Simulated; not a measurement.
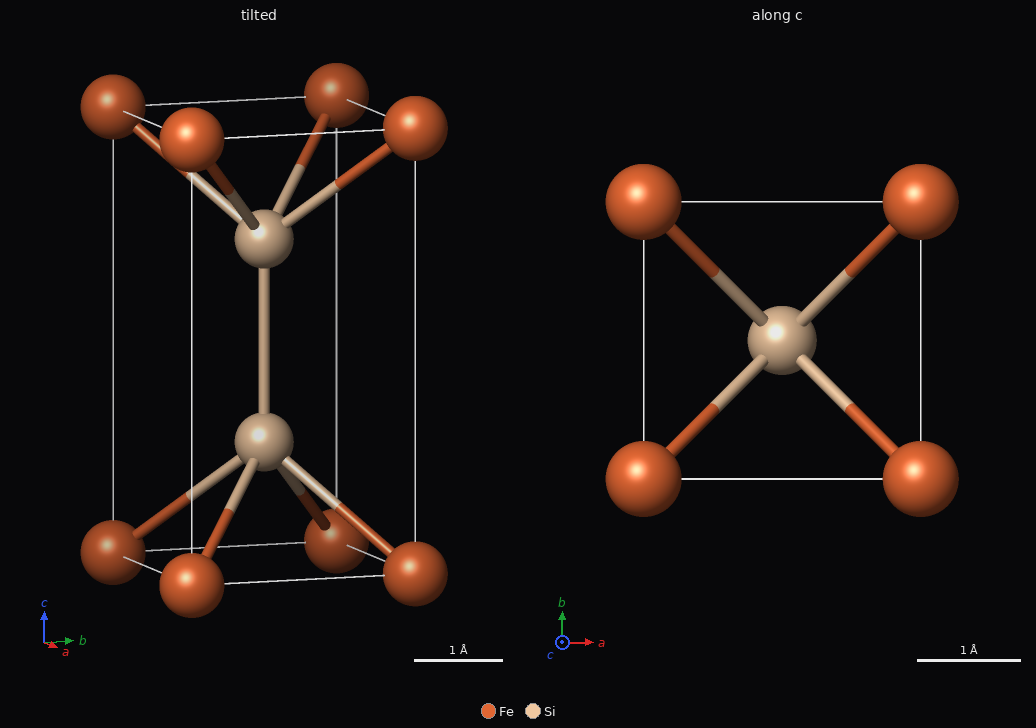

The crystal in a ball-and-stick representation, seen slightly off an axis and along the c axis. The conventional unit cell is outlined; an atom on or near a face, edge or corner is repeated at each equivalent position.

FeSi2, space group P4/mmm (No. 123), a = 2.703 Å, b = 2.703 Å, c = 5.140 Å, α = 90.00°, β = 90.00°, γ = 90.00°. Origin of the cell: a structure as deposited in the Crystallography Open Database. Earlier steps of the study, as a rule a relaxation of our own, may have changed the cell and positions, so they can lie some per cent off the listed ones. An electronic-structure calculation with the program was run on it.

This one geometry was computed with an electronic-structure code (DFT, plane waves, PAW) at four levels of theory: PBE with spin-orbit coupling, PBEsol, LDA and r2SCAN.

> Which level gives the highest pressure at this volume, and what does that say about its equilibrium volume?

Highest: PBE with spin-orbit coupling (0.0 GPa), which points to the largest equilibrium volume. Lowest, with the smallest volume: LDA (-9.2 GPa). Levels within 0.5 GPa of each other can't be told apart.

> How does the band gap change with the level of theory?

All levels give a metal.

> Collect the results in a table.

| level | cutoff (eV) | k-mesh of the run's cell | gap (eV) | pressure (GPa) | absolute moment (μB/atom) |
| --- | --- | --- | --- | --- | --- |
| PBE with spin-orbit coupling | 420 | 12×12×8 | metal | 0.0 | 0.03 |
| PBEsol | 420 | 12×12×8 | metal | -5.1 | 0.02 |
| LDA | 420 | 12×12×8 | metal | -9.2 | 0.00 |
| r2SCAN | 500 | 12×12×8 | metal | -4.6 | 0.09 |

Gaps are taken on the k-mesh, the band path or extra points of each run.

Wall-clock times with 3 atoms in the input: PBEsol single point, 5.3 s; LDA single point, 5.5 s; r2SCAN single point, 15 s; PBE single point with spin-orbit coupling, 44 s. They ran on 4 threads of Arm Neoverse V1. Launch command: `dft run input.yaml --threads 4 --pin off --max-ram 7168MiB --backend cpu --events-out ev --progress --plain --runs-dir out`. This isn't a like-for-like benchmark. The hosts were shared with other jobs. The program was a development build.
